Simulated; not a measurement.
Ag: several calculations on one system

**1. One mode**

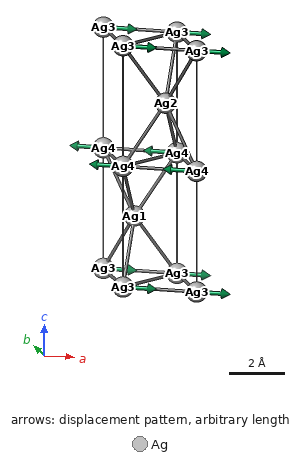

One vibrational mode of a crystal of Ag relaxed at 11 GPa at the zone centre. The green arrows are the displacements of the atoms (eigenvector over the root of the mass), of arbitrary overall length and sign. Style: ball-and-stick. Shown: the cell of the calculation, slightly off an axis.

All numbers below come from DFT PBEsol, scalar-relativistic, plane waves, PAW. (plane-wave cutoff 420 eV; k-point mesh 18 × 18 × 6; occupations fermi dirac; smearing width 0.15 eV; target pressure 11 GPa; no spin polarisation)

The frequencies depend somewhat on the k-mesh and the smearing.

Question: Describe the mode and give its frequency.

Answer: This is the E₂u mode (doubly degenerate; one member of the set is drawn) at 7.9 meV, optical level 2 of 6, counted from below, silent by symmetry (neither infrared- nor Raman-active). The Ag (2c) atoms stay at rest; atoms of one kind move against one another, with no net shift of their sublattice.

**2. Softest mode**

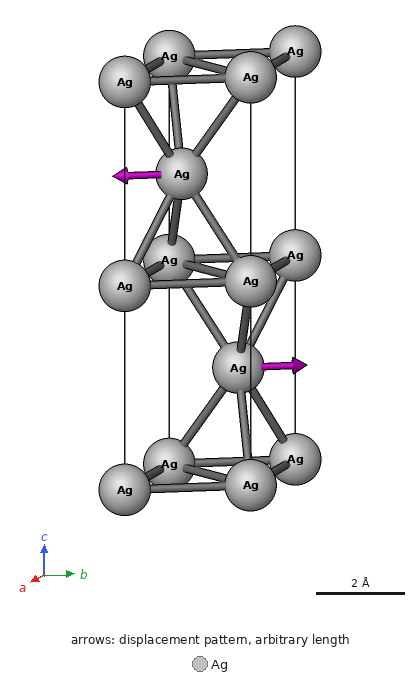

The lowest optical mode of crystalline Ag relaxed at 3 GPa, space group P6₃/mmc (No. 194), at the zone centre. The purple arrows are the displacements of the atoms (eigenvector over the root of the mass), of arbitrary overall length and sign. The picture is a ball-and-stick view of the cell of the calculation, seen slightly off an axis.

These are results of DFT PBE, scalar-relativistic, plane waves, PAW, not measurements. Settings: plane-wave cutoff 420 eV; k-point mesh 18 × 18 × 6; occupations fermi dirac; smearing width 0.15 eV; target pressure 3 GPa; no spin polarisation.

The frequencies depend somewhat on the k-mesh and the smearing.

Q: Is this crystal at a minimum with respect to the drawn distortion?

A: Yes: this softest mode has a real frequency, and so have all others here. That speaks for this wave vector alone: the rest of the zone isn't judged here. This is the E₂g mode (doubly degenerate; one member of the set is drawn) at 50 cm⁻¹, the lowest optical level, Raman-active by symmetry. The Ag (2a) atoms stay at rest; atoms of one kind move against one another, with no net shift of their sublattice.

**3. Softest mode**

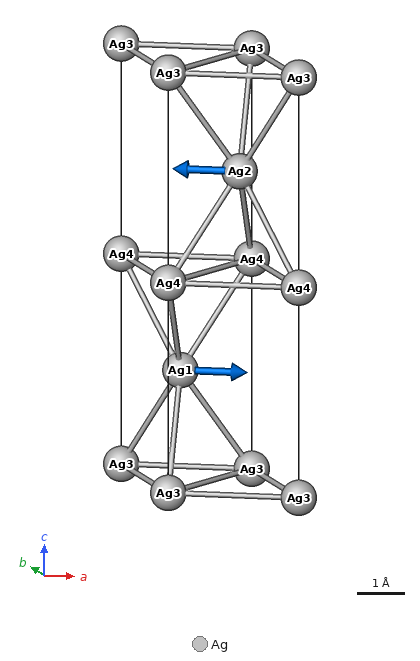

The lowest optical mode of solid Ag relaxed at 5 GPa, space group P6₃/mmc (No. 194), at the zone centre. The blue arrows give the relative displacements of the atoms. The picture is a ball-and-stick view of the cell of the calculation, seen slightly off an axis.

Computed with DFT PBEsol, scalar-relativistic, plane waves, PAW.

Input file:
```yaml
crystal:
  lattice:
    - [2.8302014755, 0.0, 0.0]
    - [-1.4151007378, 2.4510263756, 0.0]
    - [0.0, 0.0, 9.2595885158]
  atoms:
    - { symbol: Ag, position: [0.3333333333, 0.6666666667, 0.25] }
    - { symbol: Ag, position: [0.6666666667, 0.3333333333, 0.75] }
    - { symbol: Ag, position: [0.0, 0.0, 0.0] }
    - { symbol: Ag, position: [0.0, 0.0, 0.5] }
basis:
  ecutwfc: 420
kpoints:
  mp_grid: { grid: [18, 18, 6] }
hamiltonian:
  xc: pbesol
scf:
  occupations: { method: fermi_dirac, width: 0.15 }
output:
  eigenvalues: true
phonons:
  method: dfpt
  eigenvectors: true
```

Run as
```bash
dft run input.yaml --threads 1 --pin off --max-ram 3072MiB --backend cpu --events-out ev --progress --plain --runs-dir out
```

The frequencies depend somewhat on the k-mesh and the smearing.

Question: Is this crystal at a minimum with respect to the drawn distortion?

Answer: Yes: this softest mode has a real frequency, and so have all others here. That speaks for this wave vector alone: the rest of the zone isn't judged here. This is the E₂g mode (doubly degenerate; one member of the set is drawn) at 7.0 meV, the lowest optical level, Raman-active by symmetry. The Ag (2a) atoms stay at rest; atoms of one kind move against one another, with no net shift of their sublattice.

Wall-clock times: PBEsol phonon run (2 runs), 8.4 to 8.6 min each on one thread of Intel Xeon 6975P-C (Granite Rapids); PBE phonon run, 13 min on one thread of Intel Xeon Platinum 8488C (Sapphire Rapids). Each time covers all that its run computed. The hosts were shared, so the times are rough. The program was a development build.
